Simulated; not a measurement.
# Molecular dynamics of GdAlGe (part 1 of 6)

System: GdAlGe (disordered cell, 18 atoms in the cell).
Method: DFT PBEsol, scalar-relativistic, plane waves, PAW, spin-polarised.

The structure derives from a Materials Project entry. It belongs to a series of runs on one base structure; here: melt, thermostat set to 2040 K. Figures and captions count atoms from 1; the log counts them from 0 in places.

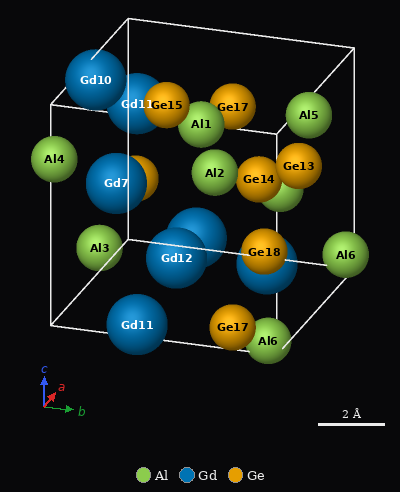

**Figure 1.** The starting structure (spheres-only view of the cell of the calculation, seen at an oblique angle; atoms are numbered from 1 in the order of the input). An atom can appear more than once, as a periodic image.

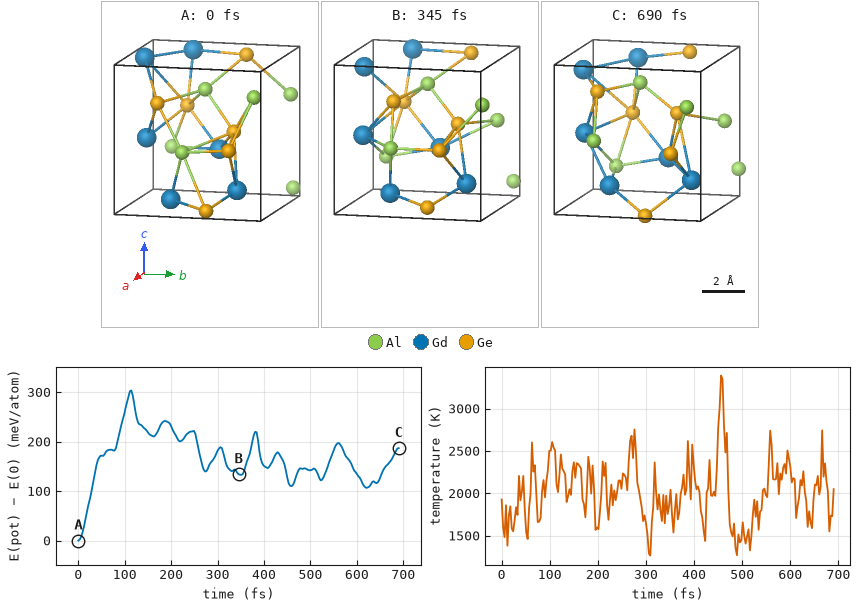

**Figure 2.** Frames of the molecular dynamics (ball-and-stick, simulation cell, seen slightly off an axis) above the curves, on which the letters mark them. The trajectory kept here has 231 frames over 690 fs. The temperature starts at 1927 K, ranges from 1265 to 3390 K and averages 2012 K over the second half. The potential energy ends 186.9 meV/atom above its first value. With the common drift removed, the root-mean-square displacement is 0.92 Å, and Al2 has moved furthest (1.53 Å).

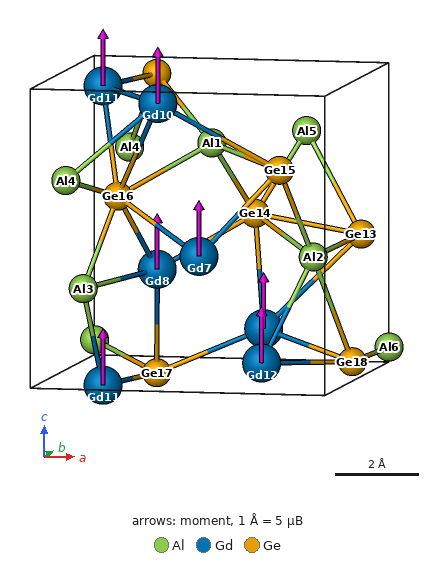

**Figure 3.** Magnetic moments of the sites as pink arrows (ball-and-stick view of the cell of the calculation, seen slightly off an axis; atoms are numbered from 1 in the order of the input); small moments hardly show. The run is collinear, so the axis drawn is arbitrary. Site moments: Gd11 (7.03 μB); Gd10, Gd12 (6.99 μB); Gd7, Gd9 (6.93 μB); Gd8 (6.90 μB). They are counted near the atoms and needn't add up to the moment of the cell.

The input that produced these results follows, with the program's output.

Input file
```yaml
crystal:
  lattice:
    - [7.3188585706, 0.0, 0.0]
    - [0.0, 7.3188585706, 0.0]
    - [0.0, 0.0, 7.3188585706]
  atoms:
    - { symbol: Al, position: [0.5100932016, 0.4914609246, 0.7769871415] }
    - { symbol: Al, position: [0.8676458137, 0.4292057251, 0.4116453366] }
    - { symbol: Al, position: [0.1432512994, 0.1673556045, 0.3177138863] }
    - { symbol: Al, position: [0.1263467508, -0.0270333137, 0.7000796573] }
    - { symbol: Al, position: [0.7462454626, 0.8870407779, 0.7798299345] }
    - { symbol: Al, position: [1.0105377674, 0.9590168921, 0.0550777141] }
    - { symbol: Gd, position: [0.5503772154, 0.1023663721, 0.4424744608], spin: 7.64 }
    - { symbol: Gd, position: [0.314537708, 0.5366176928, 0.3452664067], spin: 7.64 }
    - { symbol: Gd, position: [0.6320261493, 0.7407798563, 0.1319436618], spin: 7.64 }
    - { symbol: Gd, position: [0.4209290247, 0.0552807512, -0.0445901498], spin: 7.64 }
    - { symbol: Gd, position: [0.1771277567, 0.3220082718, 0.9784979353], spin: 7.64 }
    - { symbol: Gd, position: [0.7180130548, 0.3110703641, 0.0670351798], spin: 7.64 }
    - { symbol: Ge, position: [-0.0430583536, 0.7698356165, 0.4522266646] }
    - { symbol: Ge, position: [0.6095872679, 0.7131394807, 0.5192529632] }
    - { symbol: Ge, position: [0.7940649411, 0.2407685547, 0.7204508666] }
    - { symbol: Ge, position: [0.2326183767, 0.2959253795, 0.6143094523] }
    - { symbol: Ge, position: [0.2754988337, 0.7109650979, -0.0208197765] }
    - { symbol: Ge, position: [0.9598373752, 0.6165935516, 0.0432041413] }
basis:
  ecutwfc: 420
kpoints:
  mp_grid: { grid: [1, 1, 1] }
hamiltonian:
  xc: pbesol
scf:
  occupations: { method: gaussian, width: 0.1 }
  lower_state_search: "off"
  convergence: { dr2_threshold: 1.0e-06 }
output:
  forces: true
  stress: true
  eigenvalues: true
  populations: true
magnetization:
  spin_polarized: true
md:
  timestep: 3.0
  n_steps: 230
  ensemble: nvt_langevin
  friction: 0.04
  temperature: 2040
  initial_velocities: maxwell_boltzmann
  seed: 818961
```

Run as:
```bash
dft run input.yaml --threads 8 --pin off --max-ram 14336MiB --backend cpu --events-out ev --progress --plain --runs-dir out
```

Log
```
Warning: md: disabling space-group detection — thermal motion breaks the input geometry's symmetry, so no spatial operation reduces the k-mesh or symmetrises the density; time reversal is kept, so that k and −k are solved as one point where they differ and the mesh holds both, and exact exchange and, on two spinor components, a DFT+U term hold to it where the run has them: on two components no moment then forms, and a state that bears one, which a typed moment (crystal.atoms[].spin; refused beside efield: under a hybrid functional) reaches, can lie lower, under hf by electronvolts; crystal.symmetry.detect: false (a key that needs symmetry detection or time reversal refuses this as the deck is read) with time_reversal: false beside it drops time reversal too
Warning: scf.convergence.dr2_threshold = 1e-6 eV is looser than this run's default, which is 1e-7 eV or tighter. The error in the forces grows as the threshold's square root, so leave the key out unless less accurate forces are enough
Warning: output.stress: scf.convergence.dr2_threshold = 1e-6 eV is looser than the 1.8e-9 eV advised for a printed stress (1e-10 eV for each atom of the cell: 18). What an SCF threshold leaves in a stress goes as its square root, and in the free energy as the threshold itself, and one threshold admits the most on a small cell: of the crystals measured, under no hybrid functional and no lock of the moments, on runs that ended without the residual-converged pass, on stresses that held no estimate of that error, the worst erred by over 100 MPa in a component at 1e-7 eV an atom and by under 5 at 1e-10. Set scf.convergence.dr2_threshold to 1.8e-9 eV or tighter. The threshold is an SCF's pass mark: one that does not reach it within its budget of iterations ends unconverged, or closes short of it on a stop that the run arms, and scf.convergence.dr2_threshold's page says what that costs each kind of run
Gd: projections on atomic orbitals take those of the free atom [Kr 4d10] 4f7 5s2 5p6 5d1 6s2, of charge +0.00 (hamiltonian.pseudopotentials.projection_atoms); the dataset's partial waves leave at most 2.5e-4 of an orbital's norm unspanned inside its sphere
Engine: dft, x86_64-unknown-linux-gnu
Pseudopotentials: kind: paw
Pseudopotential: Al, paw, valence charge 3, recommended cutoff 420 eV (normal), Al.paw
Pseudopotential: Gd, paw, valence charge 18, recommended cutoff 420 eV (normal), Gd.paw
Pseudopotential: Ge, paw, valence charge 14, recommended cutoff 420 eV (normal), Ge.paw
Functional definition: PBEsol
  exchange = pbesol_x
  correlation = pbesol_c
Crystal: 18 atoms, lattice volume = 392.040 Å³
Basis set: ecut = 420 eV, 7689 PW (Γ), exchange–correlation on 100×100×100 points (8 copies of the dense FFT grid, shifted against one another)
Bands: 154, of which v1, the nominal top of the filled ones, is band 105 counted from 1 (104 counted from 0)
Symmetry: 1 space group operations
k-points: 1
Non-local potential: Al, projectors of the file, l = 0: 2, l = 1: 2, l = 2: 1
Non-local potential: Gd, projectors of the file, l = 0: 3, l = 1: 2, l = 2: 2, l = 3: 3
Non-local potential: Ge, projectors of the file, l = 0: 2, l = 1: 2, l = 2: 3, l = 3: 1
PAW form: soft (Blöchl's): semilocal exchange-correlation on the pseudo side does not see the compensation charge
PAW frozen core: Al, regenerated for the run's functional, and the local potential with it (the file was generated under x = pbe(κ = 0.804, μ = 0.2195149727645171), c = pbe(β = 0.06672455060314922))
PAW frozen core: Gd, regenerated for the run's functional, and the local potential with it (the file was generated under x = pbe(κ = 0.804, μ = 0.2195149727645171), c = pbe(β = 0.06672455060314922))
PAW frozen core: Ge, regenerated for the run's functional, and the local potential with it (the file was generated under x = pbe(κ = 0.804, μ = 0.2195149727645171), c = pbe(β = 0.06672455060314922))
PAW one-centre angular grid: Al, 110 points (default); XC on 64 Gauss nodes
PAW one-centre angular grid: Gd, 590 points (default); XC on 64 Gauss nodes
PAW one-centre angular grid: Ge, 590 points (default); XC on 64 Gauss nodes
Initial density: superposition of atomic densities (chi_scale 0.1, normalization cell, long waves kept (reshape's long-wave potential 0.16 eV rms))
Starting moments: Σ|m| = 45.84 μB on 6 of 18 sites
Initial wavefunctions: pseudopotential atomic-orbital guess
Functional: x = pbesol(κ = 0.804, μ = 0.12345679012345678), c = pbesol(β = 0.046)
```

Time and hardware: the PBEsol dynamics run behind this (18 atoms in its input) took 10 min on 8 threads of Intel Xeon Platinum 8259CL (Skylake/Cascade Lake), with a peak memory of 0.85 GiB. The host was shared with other jobs. The program was a development build.
